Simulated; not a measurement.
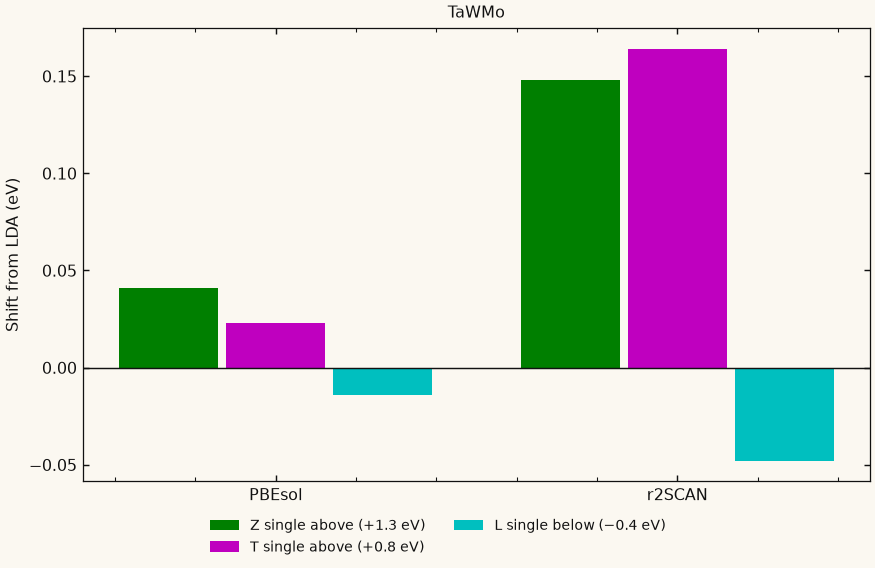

Levels near the Fermi level of TaWMo, space group Fmm2, 3 atoms in the primitive cell (a = 7.12 Å, b = 6.93 Å, c = 2.79 Å, α = 82.38°, β = 74.76°, γ = 22.86°), a metal, by three methods on one cell, as shifts from LDA. Each level is counted from the Fermi level of its run and named by k point, degeneracy (spin aside) and side; the legend gives its LDA energy. In reduced coordinates of the cell that was run, Z is (0.5, 0.5, 0), T is (1, 0.5, 0.5) and L is (0.5, 0.5, 0.5). The cell is at −11 GPa in LDA.

Question: Which method departs most from LDA, and how?

Answer: r2SCAN: it moves Z single above by +0.15 eV, T single above by +0.16 eV and L single below by −0.05 eV. At these levels the other method stays within 0.04 eV of LDA.

```csv
method,Z single above (eV),T single above (eV),L single below (eV)
LDA,1.28,0.83,−0.41
PBEsol,1.32,0.85,−0.42
r2SCAN,1.43,0.99,−0.45
```

Settings. LDA: all-electron LAPW, 10×10×10 k mesh, Fermi-Dirac smearing of 0.05 eV. PBEsol: all-electron LAPW, 10×10×10 k mesh, Fermi-Dirac smearing of 0.05 eV. r2SCAN: all-electron LAPW, 10×10×10 k mesh, Fermi-Dirac smearing of 0.05 eV. No run carries moments or holds spin-orbit coupling.

Spin-orbit coupling is left out, which matters for W and Ta. The cell comes from a database of computed structures, and whether it is the stable form of this composition wasn't checked. The Fermi levels are those of this mesh and smearing.

Wall time of the runs with 3 atoms in the input: LDA band structure, 3.2 min; PBEsol band structure, 3.4 min; r2SCAN band structure, 3.7 min. They ran on 2 threads of Arm Neoverse V1. Launch command: `dft run input.yaml --threads 2 --pin off --max-ram 8192MiB --backend cpu --events-out ev --progress --plain --runs-dir out`. The times give a sense of scale, and aren't a controlled comparison. The hosts were shared, so the times are rough. The program was a development build.
